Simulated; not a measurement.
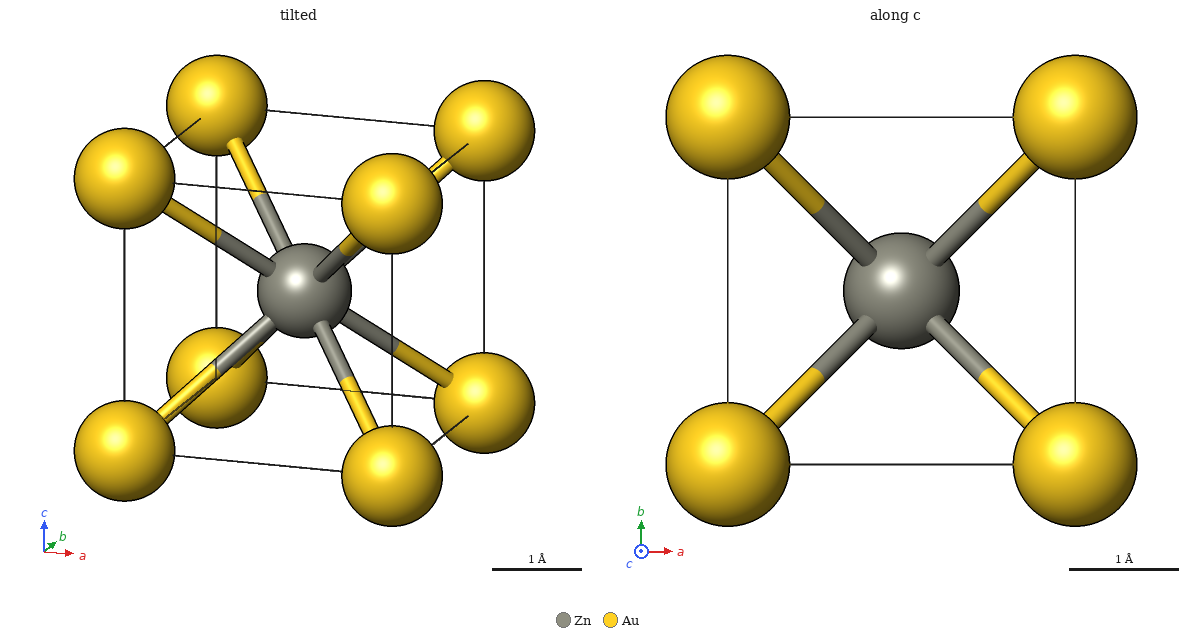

Shown here is a ball-and-stick view of the crystal, taken slightly off an axis and along the c axis. Atoms at the boundary of the conventional unit cell (the box) are drawn once for each face, edge or corner they touch.

ZnAu, caesium chloride (CsCl, B2) type, space group Pm-3m (No. 221), a = 3.187 Å, b = 3.187 Å, c = 3.187 Å, α = 90.00°, β = 90.00°, γ = 90.00°. The cell started as a structure as deposited in the Crystallography Open Database. Earlier steps of the study, as a rule a relaxation of our own, may have changed the cell and positions, so they can lie some per cent off the listed ones. A calculation with the program used it as input.

This one geometry was computed with an electronic-structure code (DFT, plane waves, PAW) at four levels of theory: PBE, PBE with spin-orbit coupling, PBEsol and r2SCAN.

**Which level gives the highest pressure at this volume, and what does that say about its equilibrium volume?**

Highest: PBE (0.0 GPa), which points to the largest equilibrium volume. Lowest, with the smallest volume: PBEsol (-6.8 GPa). Levels within 0.5 GPa of each other can't be told apart.

**How does the band gap change with the level of theory?**

All levels give a metal.

**Collect the results in a table.**

| level | cutoff (eV) | k-mesh of the run's cell | gap (eV) | pressure (GPa) |
| --- | --- | --- | --- | --- |
| PBE | 420 | 14×14×14 | metal | 0.0 |
| PBE with spin-orbit coupling | 420 | 14×14×14 | metal | -0.8 |
| PBEsol | 420 | 14×14×14 | metal | -6.8 |
| r2SCAN | 500 | 14×14×14 | metal | -4.4 |

Gaps are taken on the k-mesh, the band path or extra points of each run.

Wall-clock times with 2 atoms in the input: PBEsol single point, 19 s; PBE single point, 25 s; r2SCAN single point, 29 s; PBE single point with spin-orbit coupling, 38 s. They ran on one thread of Arm Neoverse V1 or Arm Neoverse V2. Launch command: `dft run input.yaml --threads 1 --pin off --max-ram 2560MiB --backend cpu --events-out ev --progress --plain --runs-dir out`. The times give a sense of scale, and aren't a controlled comparison. The hosts were shared with other jobs. The program was a development build.
